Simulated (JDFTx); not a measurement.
# AlNi$_{3}$: single-point calculation

System: AlNi$_{3}$ (Pm-3m, 4 atoms in the cell).
Method: Kohn-Sham DFT of a periodic cell, PBE, DFT+U, PseudoDojo-SR-PBE-0.5-standard, spin-polarised (JDFTx 1.7.0 (patched build)).

The structure derives from a Materials Project entry.

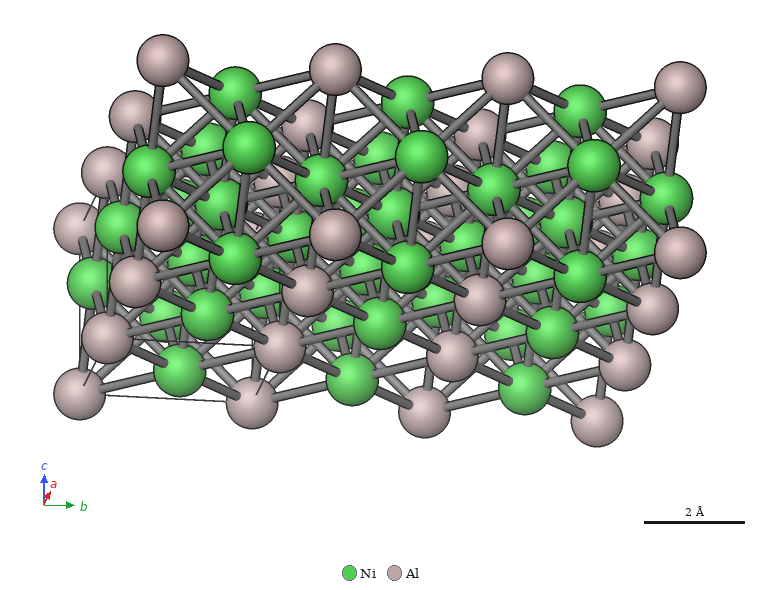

Fig. 1: The structure as given in the input (ball-and-stick view of the cell of the calculation, repeated 3 × 3 × 1, seen at an oblique angle). An atom can appear more than once, as a periodic image. Near neighbours in the periodic cell (some may lie outside the picture): Ni has 4 Al at 2.49 Å and 8 Ni at 2.49 Å; Al has 12 Ni at 2.49 Å.

**Summary**

```csv
quantity,value
outcome,converged
space group (tolerance 0.01 Å),Pm-3m (221)
electrons treated,57
free energy,−13454.1362 eV
Fermi energy,16.270 eV
gap on the k-point mesh,none (metallic)
net moment of the cell,0.37 μB
integrated absolute moment,0.57 μB
pressure,3.52 GPa
largest force (length of the vector),under 0.001 eV/Å
hardware,"1 thread of Intel Xeon (Granite Rapids), 32 GiB of memory available, shared host"
wall time,2 min
peak memory,0.24 GiB
```

Points of doubt noted for this run: coarse mesh.

**Input**
```
lattice \
    6.6576085555     0.0000000000     0.0000000000 \
    0.0000000000     6.6576085555     0.0000000000 \
    0.0000000000     0.0000000000     6.6576085555
coords-type Lattice
ion Ni     0.5000000000     0.5000000000     0.0000000000 1
ion Ni     0.5000000000     0.0000000000     0.5000000000 1
ion Ni     0.0000000000     0.5000000000     0.5000000000 1
ion Al     0.0000000000     0.0000000000     0.0000000000 1

ion-species pseudo/Ni.upf
ion-species pseudo/Al.upf
elec-cutoff 49 392
elec-ex-corr gga-PBE
kpoint-folding 4 4 4
elec-smearing Fermi 0.0018374661
elec-n-bands 39
spintype z-spin
initial-magnetic-moments Ni 1 1 1
elec-initial-magnetization 3 no
add-U Ni d 0.146997
electronic-SCF nIterations 100 energyDiffThreshold 1e-09
electronic-minimize nIterations 30 energyDiffThreshold 1e-7
converge-empty-states yes
forces-output-coords Cartesian

dump-name run.$VAR
dump End Ecomponents EigStats BandEigs Kpoints Forces Stress RhoAtom
```

Run as:
```bash
jdftx -c 1 -i AlNi3.in -o AlNi3.out
```

**Output**
```
*************** JDFTx 1.7.0 (patched build) ***************

Input parsed successfully to the following command list (including defaults):
[... the input with its defaults ...]

---------- Setting up symmetries ----------

Found 48 point-group symmetries of the bravais lattice
Found 48 space-group symmetries with basis
Applied RMS atom displacement 0 bohrs to make symmetries exact.

---------- Initializing the Grid ----------
R =
[      6.65761            0            0  ]
[            0      6.65761            0  ]
[            0            0      6.65761  ]
unit cell volume = 295.09
G =
[    0.94376          0          0  ]
[          0    0.94376          0  ]
[          0          0    0.94376  ]
Minimum fftbox size, Smin = [  60  60  60  ]
Chosen fftbox size, S = [  60  60  60  ]

---------- Initializing tighter grid for wavefunction operations ----------
R =
[      6.65761            0            0  ]
[            0      6.65761            0  ]
[            0            0      6.65761  ]
unit cell volume = 295.09
G =
[    0.94376          0          0  ]
[          0    0.94376          0  ]
[          0          0    0.94376  ]
Minimum fftbox size, Smin = [  44  44  44  ]
Chosen fftbox size, S = [  48  48  48  ]

---------- Exchange Correlation functional ----------
Initalized PBE GGA exchange.
Initalized PBE GGA correlation.

---------- Setting up pseudopotentials ----------
Width of ionic core gaussian charges (only for fluid interactions / plotting) set to 0

Reading pseudopotential file 'pseudo/Ni.upf':
  'Ni' pseudopotential, 'PBE' functional
  Generated using ONCVPSP code by D. R. Hamann
  18 valence electrons, 4 orbitals, 6 projectors, 1001 radial grid points, with lMax = 2
    3S    l: 0   occupation:  2.0   eigenvalue: -4.081355
    3P    l: 1   occupation:  6.0   eigenvalue: -2.623460
    3D    l: 2   occupation:  8.0   eigenvalue: -0.326118
    4S    l: 0   occupation:  2.0   eigenvalue: -0.207378
  Core radius for overlap checks: 1.60 bohrs.

Reading pseudopotential file 'pseudo/Al.upf':
  'Al' pseudopotential, 'PBE' functional
  Generated using ONCVPSP code by D. R. Hamann
  3 valence electrons, 2 orbitals, 6 projectors, 1001 radial grid points, with lMax = 2
    3S    l: 0   occupation:  2.0   eigenvalue: -0.284914
    3P    l: 1   occupation:  1.0   eigenvalue: -0.099668
  Core radius for overlap checks: 1.74 bohrs.

Initialized 2 species with 4 total atoms.

Folded 1 k-points by 4x4x4 to 64 k-points.

---------- Setting up k-points, bands, fillings ----------
Reduced to 10 k-points under symmetry.
Computing the number of bands and number of electrons
Calculating initial fillings.
nElectrons:  57.000000   nBands: 39   nStates: 20

----- Setting up reduced wavefunction bases (one per k-point) -----
average nbasis = 4829.547 , ideal nbasis = 4834.403

---------- Setting up ewald sum ----------
Optimum gaussian width for ewald sums = 2.108070 bohr.
Real space sum over 1331 unit cells with max indices [  5  5  5  ]
Reciprocal space sum over 2197 terms with max indices [  6  6  6  ]

---------- Allocating electronic variables ----------
Initializing wave functions:  linear combination of atomic orbitals
Note: number of bands (39) exceeds available atomic orbitals (34)
Ni (M=1) pseudo-atom majority spin occupations:   s ( 1 0.5 )  p ( 3 )  d ( 5 )
Ni (M=1) pseudo-atom minority spin occupations:   s ( 1 0 )  p ( 3 )  d ( 4.5 )
Al pseudo-atom occupations:   s ( 2 )  p ( 1 )
	FillingsUpdate:  mu: +1.339039706  nElectrons: 57.000000  magneticMoment: [ Abs: 0.03232  Tot: -0.00026 ]
LCAOMinimize: Iter:   0  F: -490.5009623193230937  |grad|_K:  1.029e-02  alpha:  1.000e+00
	FillingsUpdate:  mu: +1.298269693  nElectrons: 57.000000  magneticMoment: [ Abs: 0.04357  Tot: -0.00069 ]
LCAOMinimize: Iter:   1  F: -491.0482164854786902  |grad|_K:  1.116e-02  alpha:  1.430e-01  linmin: -1.437e-01  cgtest:  7.672e-01
LCAOMinimize: 	Wrong curvature in test step, increasing alphaT to 4.290272e-01.
[... 15 lines of inner loops ...]
LCAOMinimize: Iter:   8  F: -494.1971415344281127  |grad|_K:  1.341e-06  alpha:  9.440e-01  linmin: -6.299e-05  cgtest: -1.463e-03
	FillingsUpdate:  mu: +0.657692834  nElectrons: 57.000000  magneticMoment: [ Abs: 0.49992  Tot: +0.35711 ]
LCAOMinimize: Iter:   9  F: -494.1971415569562396  |grad|_K:  7.652e-07  alpha:  8.237e-01  linmin:  3.649e-05  cgtest:  1.078e-06
LCAOMinimize: Converged (|Delta F|<1.000000e-06 for 2 iters).

-------- Electronic minimization -----------
Will mix electronic density at each iteration.
	FillingsUpdate:  mu: +0.657692834  nElectrons: 57.000000  magneticMoment: [ Abs: 0.49992  Tot: +0.35711 ]
	FillingsUpdate:  mu: +0.649665837  nElectrons: 57.000000  magneticMoment: [ Abs: 0.49992  Tot: +0.35711 ]
SCF: Cycle:  0   F: -494.140850135666483   dF: +5.629e-02   |Residual|: 5.994e-01   |deigs|: 1.757e-01
	FillingsUpdate:  mu: +0.553684245  nElectrons: 57.000000  magneticMoment: [ Abs: 0.77716  Tot: +0.52214 ]
SCF: Cycle:  1   F: -494.212076032397135   dF: -7.123e-02   |Residual|: 5.453e-01   |deigs|: 1.051e-01
	FillingsUpdate:  mu: +0.592904419  nElectrons: 57.000000  magneticMoment: [ Abs: 0.51571  Tot: +0.35074 ]
SCF: Cycle:  2   F: -494.426349811806745   dF: -2.143e-01   |Residual|: 8.975e-02   |deigs|: 4.672e-02
	FillingsUpdate:  mu: +0.599320187  nElectrons: 57.000000  magneticMoment: [ Abs: 0.59112  Tot: +0.38449 ]
SCF: Cycle:  3   F: -494.430188364078731   dF: -3.839e-03   |Residual|: 3.302e-02   |deigs|: 5.027e-03
	FillingsUpdate:  mu: +0.598424820  nElectrons: 57.000000  magneticMoment: [ Abs: 0.58802  Tot: +0.37824 ]
SCF: Cycle:  4   F: -494.430369662641738   dF: -1.813e-04   |Residual|: 7.938e-03   |deigs|: 9.386e-04
	FillingsUpdate:  mu: +0.597815650  nElectrons: 57.000000  magneticMoment: [ Abs: 0.56705  Tot: +0.36899 ]
SCF: Cycle:  5   F: -494.430381080091934   dF: -1.142e-05   |Residual|: 3.196e-03   |deigs|: 5.152e-04
	FillingsUpdate:  mu: +0.597889075  nElectrons: 57.000000  magneticMoment: [ Abs: 0.56843  Tot: +0.36910 ]
SCF: Cycle:  6   F: -494.430384766010604   dF: -3.686e-06   |Residual|: 1.603e-03   |deigs|: 1.477e-04
	FillingsUpdate:  mu: +0.597933897  nElectrons: 57.000000  magneticMoment: [ Abs: 0.56819  Tot: +0.36895 ]
SCF: Cycle:  7   F: -494.430385816683270   dF: -1.051e-06   |Residual|: 3.944e-04   |deigs|: 1.232e-04
	FillingsUpdate:  mu: +0.597940921  nElectrons: 57.000000  magneticMoment: [ Abs: 0.56765  Tot: +0.36886 ]
SCF: Cycle:  8   F: -494.430386047331865   dF: -2.306e-07   |Residual|: 1.822e-04   |deigs|: 7.344e-05
	FillingsUpdate:  mu: +0.597924000  nElectrons: 57.000000  magneticMoment: [ Abs: 0.56736  Tot: +0.36875 ]
SCF: Cycle:  9   F: -494.430386122984203   dF: -7.565e-08   |Residual|: 8.439e-05   |deigs|: 5.296e-05
	FillingsUpdate:  mu: +0.597914444  nElectrons: 57.000000  magneticMoment: [ Abs: 0.56708  Tot: +0.36868 ]
SCF: Cycle: 10   F: -494.430386145484135   dF: -2.250e-08   |Residual|: 3.853e-05   |deigs|: 6.336e-05
	FillingsUpdate:  mu: +0.597908812  nElectrons: 57.000000  magneticMoment: [ Abs: 0.56699  Tot: +0.36863 ]
SCF: Cycle: 11   F: -494.430386153501502   dF: -8.017e-09   |Residual|: 9.596e-06   |deigs|: 5.626e-05
	FillingsUpdate:  mu: +0.597907727  nElectrons: 57.000000  magneticMoment: [ Abs: 0.56699  Tot: +0.36863 ]
SCF: Cycle: 12   F: -494.430386155587314   dF: -2.086e-09   |Residual|: 4.486e-06   |deigs|: 1.806e-05
	FillingsUpdate:  mu: +0.597907246  nElectrons: 57.000000  magneticMoment: [ Abs: 0.56697  Tot: +0.36863 ]
SCF: Cycle: 13   F: -494.430386156526708   dF: -9.394e-10   |Residual|: 3.589e-06   |deigs|: 9.540e-05
	FillingsUpdate:  mu: +0.597906690  nElectrons: 57.000000  magneticMoment: [ Abs: 0.56695  Tot: +0.36863 ]
SCF: Cycle: 14   F: -494.430386156761983   dF: -2.353e-10   |Residual|: 1.230e-06   |deigs|: 8.967e-05
SCF: Converged (|Delta E|<1.000000e-09 for 2 iters).

Setting wave functions to eigenvectors of Hamiltonian
Converging empty states (this may take a while): |deigs|: 7.065e-04

# Stress tensor in Cartesian coordinates [Eh/a0^3]:
[ -0.000119781            0            0  ]
[            0 -0.000119781            0  ]
[            0            0 -0.000119781  ]

# Ionic positions in lattice coordinates:
ion Ni   0.500000000000000   0.500000000000000   0.000000000000000 1
ion Ni   0.500000000000000   0.000000000000000   0.500000000000000 1
ion Ni   0.000000000000000   0.500000000000000   0.500000000000000 1
ion Al   0.000000000000000   0.000000000000000   0.000000000000000 1

# Forces in Cartesian coordinates:
force Ni  -0.000000000000000   0.000000000000000   0.000000000000000 1
force Ni   0.000000000000000   0.000000000000000   0.000000000000000 1
force Ni   0.000000000000000  -0.000000000000000   0.000000000000000 1
force Al   0.000000000000000   0.000000000000000  -0.000000000000000 1

# Energy components:
   Eewald =     -308.2599124517672067
       EH =      168.9465877170578096
     Eloc =     -460.3452955211886319
      Enl =      -79.4058777973480829
      Exc =      -65.6474712452904186
 Exc_core =       11.1604022835263503
       KE =      238.9702597572507727
        U =        0.1514880397273689
-------------------------------------
     Etot =     -494.4298192180320939
       TS =        0.0005669387299146
-------------------------------------
        F =     -494.4303861567619833

IonicMinimize: Iter:   0  F: -494.430386156761983  |grad|_K:       -nan
IonicMinimize: None of the convergence criteria satisfied after 0 iterations.

#--- Lowdin population analysis ---
# oxidation-state Ni +0.315 +0.315 +0.315
# magnetic-moments Ni +0.148 +0.148 +0.148
# oxidation-state Al -0.445
# magnetic-moments Al -0.051

Dumping 'run.eigStats' ...
	eMin: -3.137877 at state 0 ( [ +0.000000 +0.000000 +0.000000 ] spin 1 )
	HOMO: +0.597384 at state 19 ( [ +0.500000 +0.500000 +0.500000 ] spin -1 )
	mu  : +0.597907
	LUMO: +0.600483 at state 16 ( [ +0.250000 +0.250000 +0.250000 ] spin -1 )
	eMax: +1.353038 at state 9 ( [ +0.500000 +0.500000 +0.500000 ] spin 1 )
	HOMO-LUMO gap: +0.003099
	Optical gap  : +0.013373 at state 13 ( [ +0.000000 +0.250000 +0.250000 ] spin -1 )
Done!
```
